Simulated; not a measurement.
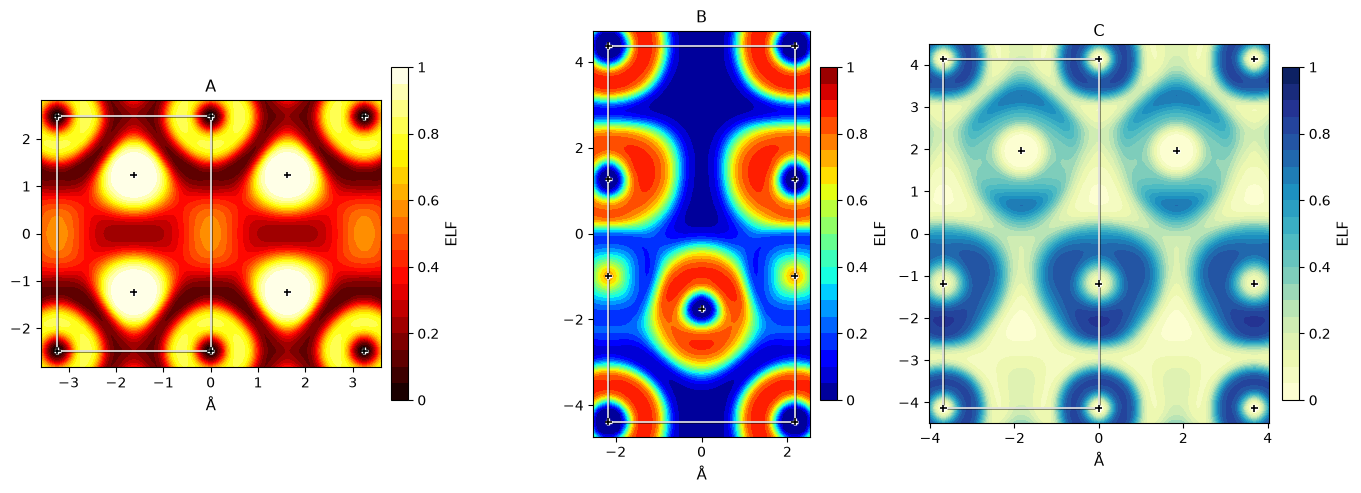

The electron localisation function of 3 systems, each on a plane through atoms (crosses mark nuclei in the plane).

Theory: DFT PBEsol, scalar-relativistic, plane waves, PAW.

System 1: ZrGeSe, the (010) plane of the conventional cell. Space group P4/nmm.

```cif
data_structure
_symmetry_space_group_name_H-M 'P 1'
_symmetry_Int_Tables_number 1
_cell_length_a 3.6808
_cell_length_b 3.6808
_cell_length_c 8.2671
_cell_angle_alpha 90.000
_cell_angle_beta 90.000
_cell_angle_gamma 90.000
_cell_volume 112.01
loop_
_atom_site_label
_atom_site_type_symbol
_atom_site_fract_x
_atom_site_fract_y
_atom_site_fract_z
_atom_site_occupancy
Zr1 Zr 0.00000 0.50000 0.26306 1
Zr2 Zr 0.50000 0.00000 0.73694 1
Ge1 Ge 0.00000 0.00000 0.00000 1
Ge2 Ge 0.50000 0.50000 0.00000 1
Se1 Se 0.00000 0.50000 0.61998 1
Se2 Se 0.50000 0.00000 0.38002 1
```

System 2: BaNiS2, the (100) plane of the conventional cell. Space group P4/nmm; the program warned that a starting moment wasn't kept; spin-polarised, but the moments vanished.

System 3: ZrH, the (010) plane of the conventional cell. Space group P4₂/mmc; computed pressure about −3 GPa in this cell.

```xyz
4
Lattice="3.2428 0.0000 0.0000 0.0000 3.2428 0.0000 0.0000 0.0000 4.9480" Properties=species:S:1:pos:R:3 pbc="T T T"
Zr    0.0000    1.6214    0.0000
Zr    1.6214    0.0000    2.4740
H     0.0000    0.0000    3.7110
H     0.0000    0.0000    1.2370
```

> Match each panel to its system.

Panel A is system 3, ZrH: the plane holds Zr and H. Zr–H (2.04 Å): the ELF climbs to about 1 towards the hydrogen. Panel B is system 2, BaNiS2: the plane holds Ba, Ni and S. Ni–S (2.26 Å): the ELF peaks at about 0.80 in the valence shell of S, 0.8 Å from its nucleus, and is about 0.45 at the midpoint. Panel C is system 1, ZrGeSe: the plane holds Zr, Ge and Se. Zr–Ge (2.85 Å): the ELF peaks at about 0.60 in the valence shell of Ge, 1.2 Å from its nucleus, and is about 0.40 at the midpoint.

Wall time of the runs: PBEsol single point (2 runs, 4 to 6 atoms), 8.6 to 69 s each on 1 to 2 threads of Arm Neoverse V2; PBEsol cell relaxation (8 atoms), 7 min on 2 threads of AMD EPYC 7R43 (Zen 3). Launch command of the longest: `dft run input.yaml --threads 2 --pin off --max-ram 5120MiB --backend cpu --events-out ev --progress --plain --runs-dir out`. This isn't a like-for-like benchmark. The hosts were shared, so the times are rough. The program was a development build.
